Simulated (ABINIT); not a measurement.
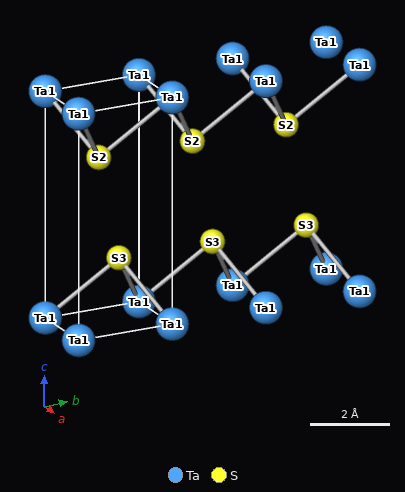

Figure 1. The input geometry (ball-and-stick view of the cell of the calculation, repeated 1 × 3 × 1, seen slightly off an axis; atoms are numbered from 1 in the order of the input). Near neighbours in the crystal (not all of them lie inside the picture): Ta has 6 S at 2.43 Å; S has 3 Ta at 2.43 Å.

# TaS$_{2}$: positron calculation (part 1 of 2)

System: TaS$_{2}$ (P-3m1, 3 atoms in the cell).
Method: Kohn-Sham DFT of a periodic cell, PBE, JTH PAW PBE v2.0, no spin polarisation (ABINIT 10.8.3).

The structure derives from an entry of the Crystallography Open Database.

### What the program printed
```
.Version 10.8.3 of ABINIT
 DATASET    1 : space group P-3 m 1 (#164); Bravais hP (primitive hexag.)
================================================================================
 Values of the parameters that define the memory need for DATASET  1.
     intxc =       0    ionmov =       0      iscf =      17    lmnmax =      18
     lnmax =       6     mgfft =      40  mpssoang =       3    mqgrid =    3001
     natom =       3  nloc_mem =       2    nspden =       1   nspinor =       1
    nsppol =       1      nsym =      12    n1xccc =       1    ntypat =       2
    occopt =       3   xclevel =       2
       mpw =        1087          nfft =       23040          nkpt =          24
 PAW method is used; the additional fine FFT grid is defined by:
   mgfftf=        60    nfftf =     61440
================================================================================
================================================================================

 DATASET    2 : space group P-3 m 1 (#164); Bravais hP (primitive hexag.)
================================================================================
 Values of the parameters that define the memory need for DATASET  2.
     intxc =       0    ionmov =       0      iscf =      17    lmnmax =      18
     lnmax =       6     mgfft =      40  mpssoang =       3    mqgrid =    3001
     natom =       3  nloc_mem =       2    nspden =       1   nspinor =       1
    nsppol =       1      nsym =      12    n1xccc =       1    ntypat =       2
    occopt =       2   xclevel =       2
       mpw =         538          nfft =       23040          nkpt =           1
 PAW method is used; the additional fine FFT grid is defined by:
   mgfftf=        60    nfftf =     61440
================================================================================
================================================================================

--------------------------------------------------------------------------------
------------- Echo of variables that govern the present computation ------------
--------------------------------------------------------------------------------
 -outvars: echo values of preprocessed input variables --------
            acell      6.3305825218E+00  6.3305825218E+00  1.1073795098E+01 Bohr
              amu      1.80947900E+02  3.20660000E+01
             ecut      1.50000000E+01 Hartree
           getden1          0
           getden2          1
              ixc          11
      ixcpositron1          1
      ixcpositron2          3
           jdtset        1    2
           kptopt1          1
           kptopt2          0
         kptrlatt        6    0    0      0    6    0      0    0    4
          kptrlen1     3.79834951E+01
          kptrlen2     3.00000000E+01
            natom           3
            nband1         17
            nband2          1
           ndtset           2
            ngfft          24      24      40
          ngfftdg          32      32      60
             nkpt1         24
             nkpt2          1
            nstep          80
             nsym          12
           ntypat           2
           occopt1          3
           occopt2          2
        optforces1          2
        optforces2          0
        optstress1          1
        optstress2          0
        pawecutdg      3.00000000E+01 Hartree
         positron1          0
         positron2          1
           prtden1          1
           prtden2          0
        prtebands           0
           prteig           0
            prtwf           0
            rprim      1.0000000000E+00  0.0000000000E+00  0.0000000000E+00
                      -5.0000000000E-01  8.6602540380E-01  0.0000000000E+00
                       0.0000000000E+00  0.0000000000E+00  1.0000000000E+00
           shiftk1     0.00000000E+00  0.00000000E+00  0.00000000E+00
           shiftk2     5.00000000E-01  5.00000000E-01  5.00000000E-01
          spgroup         164
           toldfe1     0.00000000E+00 Hartree
           toldfe2     1.00000000E-09 Hartree
           tolvrs1     1.00000000E-10
           tolvrs2     0.00000000E+00
           tsmear1     1.83747000E-03 Hartree
           tsmear2     1.00000000E-02 Hartree
            typat      1  2  2
           useylm           1
           xangst      0.0000000000E+00  0.0000000000E+00  0.0000000000E+00
                       1.6750000000E+00  9.6706170091E-01  4.3950000000E+00
                      -3.2693021784E-17  1.9341234018E+00  1.4650000000E+00
            xcart      0.0000000000E+00  0.0000000000E+00  0.0000000000E+00
                       3.1652912609E+00  1.8274817616E+00  8.3053463234E+00
                      -6.1780857401E-17  3.6549635231E+00  2.7684487745E+00
             xred      0.0000000000E+00  0.0000000000E+00  0.0000000000E+00
                       6.6666666667E-01  3.3333333333E-01  7.5000000000E-01
                       3.3333333333E-01  6.6666666667E-01  2.5000000000E-01
            znucl       73.00000   16.00000

================================================================================

 chkinp: Checking input parameters for consistency, jdtset=   1.

 chkinp: Checking input parameters for consistency, jdtset=   2.

================================================================================
== DATASET  1 ==================================================================

--- !DatasetInfo
iteration_state: {dtset: 1, }
dimensions: {natom: 3, nkpt: 24, mband: 17, nsppol: 1, nspinor: 1, nspden: 1, mpw: 1087, }
cutoff_energies: {ecut:  15.0, pawecutdg:  30.0, }
electrons: {nelect:   2.50000000E+01, charge:   0.00000000E+00, occopt:   3.00000000E+00, tsmear:   1.83747000E-03, }
meta: {optdriver: 0, ionmov: 0, optcell: 0, iscf: 17, paral_kgb: 0, }
...

 Exchange-correlation functional for the present dataset will be:
  GGA: Perdew-Burke-Ernzerhof functional - ixc=11
  J.P.Perdew, K.Burke, M.Ernzerhof, PRL 77, 3865 (1996)

 Real(R)+Recip(G) space primitive vectors, cartesian coordinates (Bohr,Bohr^-1):
 R(1)=  6.3305825  0.0000000  0.0000000  G(1)=  0.1579633  0.0912002  0.0000000
 R(2)= -3.1652913  5.4824453  0.0000000  G(2)=  0.0000000  0.1824004  0.0000000
 R(3)=  0.0000000  0.0000000 11.0737951  G(3)=  0.0000000  0.0000000  0.0903033
 Unit cell volume ucvol=  3.8433901E+02 bohr^3
 Angles (23,13,12)=  9.00000000E+01  9.00000000E+01  1.20000000E+02 degrees

 Coarse grid specifications (used for wave-functions):

 getcut: wavevector=  0.0000  0.0000  0.0000  ngfft=  24  24  40
         ecut(hartree)=     15.000   => boxcut(ratio)=   2.07182

 Fine grid specifications (used for densities):

 getcut: wavevector=  0.0000  0.0000  0.0000  ngfft=  32  32  60
         ecut(hartree)=     30.000   => boxcut(ratio)=   2.05013

--- Pseudopotential description ------------------------------------------------
- pspini: atom type   1  psp file is ./Ta.GGA_PBE-JTH.xml
 Pseudopotential format is: paw10
 basis_size (lnmax)=  6 (lmn_size= 18), orbitals=   0   0   1   1   2   2
 Spheres core radius: rc_sph= 2.41973345
 Shapefunction is SIN type: shapef(r)=[sin(pi*r/rshp)/(pi*r/rshp)]**2
 Radius for shape functions =  2.11065461
 Compensation charge density is not taken into account in XC energy/potential

- pspini: atom type   2  psp file is ./S.GGA_PBE-JTH.xml
 Pseudopotential format is: paw10
 basis_size (lnmax)=  4 (lmn_size=  8), orbitals=   0   0   1   1
 Spheres core radius: rc_sph= 1.90380259
 Shapefunction is SIN type: shapef(r)=[sin(pi*r/rshp)/(pi*r/rshp)]**2
 Radius for shape functions =  1.40128485
 Compensation charge density is not taken into account in XC energy/potential

   2.08446975E+03                                ecore*ucvol(ha*bohr**3)
--------------------------------------------------------------------------------

================================================================================

--- !BeginCycle
iteration_state: {dtset: 1, }
solver: {iscf: 17, nstep: 80, nline: 4, wfoptalg: 10, }
tolerances: {tolvrs: 1.00E-10, }
...

     iter   Etot(hartree)      deltaE(h)  residm     nres2
 ETOT  1  -77.240447627954    -7.724E+01 6.475E+00 4.348E+00
 ETOT  2  -79.811099271672    -2.571E+00 6.922E-02 1.052E+01
 ETOT  3  -79.743103936203     6.800E-02 6.418E-02 2.831E+00
 ETOT  4  -79.724818042643     1.829E-02 2.954E-02 1.341E-01
 ETOT  5  -79.726388945895    -1.571E-03 3.312E-02 1.631E-01
 ETOT  6  -79.725212452773     1.176E-03 2.870E-03 3.816E-03
 ETOT  7  -79.725321490828    -1.090E-04 4.027E-03 5.889E-03
 ETOT  8  -79.725307846145     1.364E-05 7.123E-04 2.015E-04
 ETOT  9  -79.725311505931    -3.660E-06 6.282E-04 4.319E-05
 ETOT 10  -79.725311831104    -3.252E-07 5.998E-04 1.239E-05
 ETOT 11  -79.725311764691     6.641E-08 5.392E-04 6.983E-07
 ETOT 12  -79.725311769751    -5.060E-09 6.827E-04 9.200E-08
 ETOT 13  -79.725311771919    -2.168E-09 4.782E-04 2.533E-08
 ETOT 14  -79.725311772083    -1.641E-10 4.596E-04 1.195E-09
 ETOT 15  -79.725311772072     1.140E-11 3.604E-04 1.105E-10
 ETOT 16  -79.725311772052     1.984E-11 2.933E-04 5.500E-12

 At SCF step   16       nres2   =  5.50E-12 < tolvrs=  1.00E-10 =>converged.

 Cartesian components of stress tensor (hartree/bohr^3)
  sigma(1 1)= -2.62296317E-04  sigma(3 2)=  0.00000000E+00
  sigma(2 2)= -2.62296318E-04  sigma(3 1)=  0.00000000E+00
  sigma(3 3)= -3.66366551E-04  sigma(2 1)=  0.00000000E+00

--- !ResultsGS
iteration_state: {dtset: 1, }
comment   : Summary of ground state results
lattice_vectors:
- [  6.3305825,   0.0000000,   0.0000000, ]
- [ -3.1652913,   5.4824453,   0.0000000, ]
- [  0.0000000,   0.0000000,  11.0737951, ]
lattice_lengths: [   6.33058,    6.33058,   11.07380, ]
lattice_angles: [ 90.000,  90.000, 120.000, ] # degrees, (23, 13, 12)
lattice_volume:   3.8433901E+02
convergence: {deltae:  1.984E-11, res2:  5.500E-12, residm:  2.933E-04, diffor: null, }
etotal    :  -7.97253118E+01
entropy   :   0.00000000E+00
fermie    :   1.77122171E-01
cartesian_stress_tensor: # hartree/bohr^3
- [ -2.62296317E-04,   0.00000000E+00,   0.00000000E+00, ]
- [  0.00000000E+00,  -2.62296318E-04,   0.00000000E+00, ]
- [  0.00000000E+00,   0.00000000E+00,  -3.66366551E-04, ]
pressure_GPa:   8.7376E+00
xred      :
- [  0.0000E+00,   0.0000E+00,   0.0000E+00, Ta]
- [  6.6667E-01,   3.3333E-01,   7.5000E-01,  S]
- [  3.3333E-01,   6.6667E-01,   2.5000E-01,  S]
cartesian_forces: # hartree/bohr
- [ -0.00000000E+00,   3.92911569E-28,  -0.00000000E+00, ]
- [  6.80542800E-28,   9.82278922E-28,  -2.22319235E-02, ]
- [ -6.80542800E-28,  -1.37519049E-27,   2.22319235E-02, ]
force_length_stats: {min:   3.92911569E-28, max:   2.22319235E-02, mean:   1.48212823E-02, }
...

 Integrated electronic density in atomic spheres:
 ------------------------------------------------
 Atom  Sphere_radius  Integrated_density
    1        2.41973         10.63304774
    2        1.90380          3.64479416
    3        1.90380          3.64479416

================================================================================

 ----iterations are completed or convergence reached----

 Mean square residual over all n,k,spin=   73.240E-08; max=  29.334E-05
 reduced coordinates (array xred) for    3 atoms
       0.000000000000      0.000000000000      0.000000000000
       0.666666666667      0.333333333333      0.750000000000
       0.333333333333      0.666666666667      0.250000000000
 rms dE/dt=  1.1606E-01; max dE/dt=  2.4619E-01; dE/dt below (all hartree)
    1       0.000000000000      0.000000000000      0.000000000000
    2      -0.000000000000     -0.000000000000      0.246191765112
    3       0.000000000000      0.000000000000     -0.246191765112

 cartesian coordinates (angstrom) at end:
    1      0.00000000000000     0.00000000000000     0.00000000000000
    2      1.67500000000000     0.96706170091000     4.39500000000000
    3     -0.00000000000000     1.93412340182000     1.46500000000000

 cartesian forces (hartree/bohr) at end:
    1     -0.00000000000000     0.00000000000000    -0.00000000000000
    2      0.00000000000000     0.00000000000000    -0.02223192346770
    3     -0.00000000000000    -0.00000000000000     0.02223192346770
 frms,max,avg= 1.0480229E-02 2.2231923E-02   0.000E+00  0.000E+00  0.000E+00 h/b

 cartesian forces (eV/Angstrom) at end:
    1     -0.00000000000000     0.00000000000000    -0.00000000000000
    2      0.00000000000000     0.00000000000000    -1.14321146945996
    3     -0.00000000000000    -0.00000000000000     1.14321146945996
 frms,max,avg= 5.3891505E-01 1.1432115E+00   0.000E+00  0.000E+00  0.000E+00 e/A
 length scales=  6.330582521791  6.330582521791 11.073795097820 bohr
              =  3.350000000000  3.350000000000  5.860000000000 angstroms
 Fermi (or HOMO) energy (hartree) =   0.17712   Average Vxc (hartree)=  -0.39113
 Eigenvalues (hartree) for nkpt=  24  k points:
 kpt#   1, nband= 17, wtk=  0.00694, kpt=  0.0000  0.0000  0.0000 (reduced coord)
  -2.35206   -1.11960   -1.11874   -1.11874   -0.38223   -0.30586   -0.08156    0.01904
   0.01904    0.12549    0.14590    0.14590    0.17737    0.17737    0.18630    0.32601
   0.32601
      occupation numbers for kpt#   1
   2.00000    2.00000    2.00000    2.00000    2.00000    2.00000    2.00000    2.00000
   2.00000    2.00000    2.00000    2.00000    0.93328    0.93328    0.01348    0.00000
   0.00000
 prteigrs : prtvol=0 or 1, do not print more k-points.

--- !EnergyTerms
iteration_state     : {dtset: 1, }
comment             : Components of total free energy in Hartree
kinetic             :  1.49845673878842E+01
hartree             :  2.06898576290948E+01
xc                  : -1.56141033708655E+01
Ewald energy        : -5.53521930584921E+01
psp_core            :  5.42351859032488E+00
local_psp           : -3.78661257022629E+01
PAW spherical_terms : -1.19899992297014E+01
internal            : -7.97244777540180E+01
'-kT*entropy'       : -8.33820045784571E-04
total_energy        : -7.97253115740637E+01
total_energy_eV     : -2.16943624682303E+03
...

--- !EnergyTermsDC
iteration_state     : {dtset: 1, }
comment             : '"Double-counting" decomposition of free energy'
band_energy         : -1.22710951084219E+01
Ewald energy        : -5.53521930584921E+01
psp_core            :  5.42351859032488E+00
xc_dc               : -2.46217816100638E+01
PAW spherical_terms :  7.09707323464680E+00
internal            : -7.97244779520060E+01
'-kT*entropy'       : -8.33820045784571E-04
total_energy_dc     : -7.97253117720518E+01
total_energy_dc_eV  : -2.16943625221056E+03
...
```

The command was `abinit run.abi > log 2>&1`.
